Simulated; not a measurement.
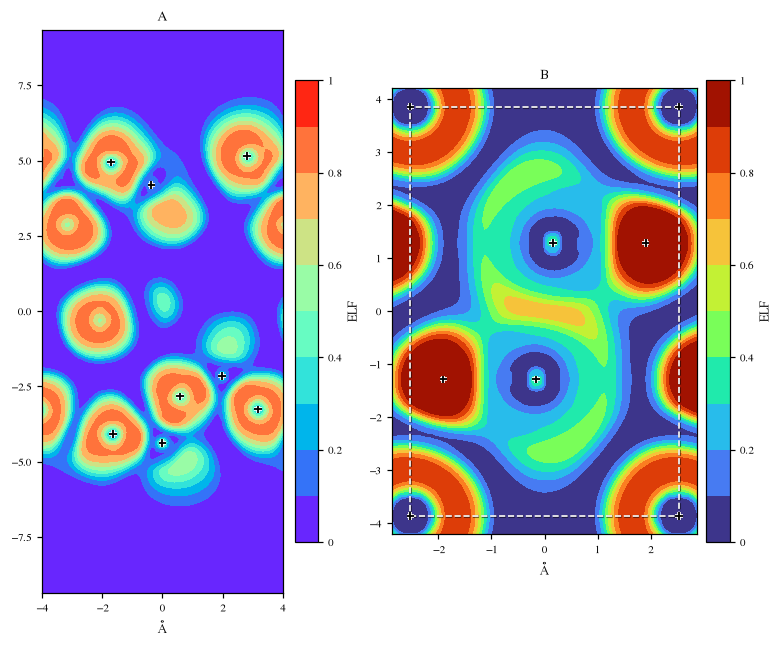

The electron localisation function of 2 systems, each on a plane through atoms (crosses mark nuclei in the plane).

Method: DFT r2SCAN, scalar-relativistic, plane waves, PAW.

System 1: BaGa2H2, the (110) plane of the conventional cell. Space group P-3m1; not relaxed (largest force 0.5 eV/Å).

```
CELL_PARAMETERS angstrom
4.45554 0.00000 0.00000
-2.22777 3.85861 0.00000
0.00000 0.00000 5.06107
ATOMIC_POSITIONS crystal
Ba 0.00000 0.00000 0.00000
Ga 0.33333 0.66667 0.46800
Ga 0.66667 0.33333 0.53200
H 0.33333 0.66667 0.12320
H 0.66667 0.33333 0.87680
```

System 2: SiO2 (slab), the (110) plane of the calculation cell, a cut from vacuum to vacuum. 

**Which map belongs to which system?**

Panel A is system 2, SiO2: the plane holds Si and O. Si–O (1.60 Å): the ELF peaks at about 0.85 between the atoms (a short, strongly polar bond). Panel B is system 1, BaGa2H2: the plane holds Ba, Ga and H. Ga–H (1.75 Å): the ELF climbs to about 1 towards the hydrogen.

Wall times: r2SCAN single point (5 atoms), 76 s on one thread; r2SCAN relaxation (24 atoms), 42 min on 2 threads. They ran on Arm Neoverse V1. The times give a sense of scale, and aren't a controlled comparison. The hosts were shared, and the program was a development build.
